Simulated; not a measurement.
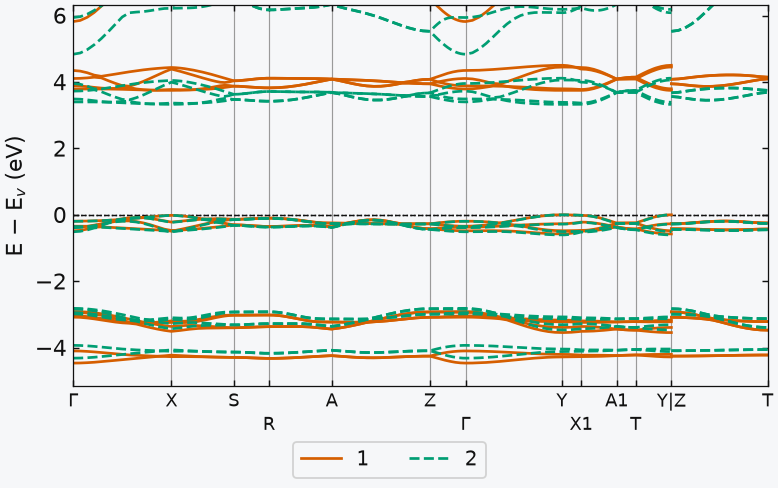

Band structures of CS2, space group Cmce (No. 64), 6 atoms in the primitive cell (a = 4.72 Å, b = 4.72 Å, c = 9.85 Å, α = 90.00°, β = 90.00°, γ = 78.79°), by two methods on the same cell. Each is counted from its own valence-band top.

Which curve is which? The methods: LDA, r2SCAN.

Answer. 1 is r2SCAN; 2 is LDA. r2SCAN gives a gap of 3.75 eV along the path and LDA gives a gap of 3.32 eV along the path.

Settings. r2SCAN: built-in PAW, no spin polarisation, no spin-orbit coupling, 6×6×3 k mesh, 500 eV cutoff, Fermi-Dirac smearing of 0.05 eV. LDA: built-in PAW, no spin polarisation, no spin-orbit coupling, 6×6×3 k mesh, 420 eV cutoff, Fermi-Dirac smearing of 0.05 eV.

In reduced coordinates of the cell that was run, X is (0.419, −0.419, 0), S is (0, −0.5, 0), R is (0, −0.5, −0.5), A is (0.419, −0.419, −0.5), Z is (0, 0, −0.5), Y is (−0.5, −0.5, 0), X1 is (−0.419, −0.581, 0), A1 is (−0.419, −0.581, −0.5) and T is (−0.5, −0.5, −0.5). The PAW data sets were made with another functional. LDA, GGA and most meta-GGA functionals understate gaps. The cell comes from a database of computed structures, and whether it is the stable form of this composition wasn't checked.

Wall time of the runs with 6 atoms in the input: LDA band structure, 33 s; r2SCAN band structure, 49 s. They ran on 2 threads of Intel Xeon at 2.7 GHz. Launch command: `dft run input.yaml --threads 2 --pin off --max-ram 5632MiB --backend cpu --events-out ev --progress --plain --runs-dir out`. The times give a sense of scale, and aren't a controlled comparison. The hosts were shared, and the program was a development build.
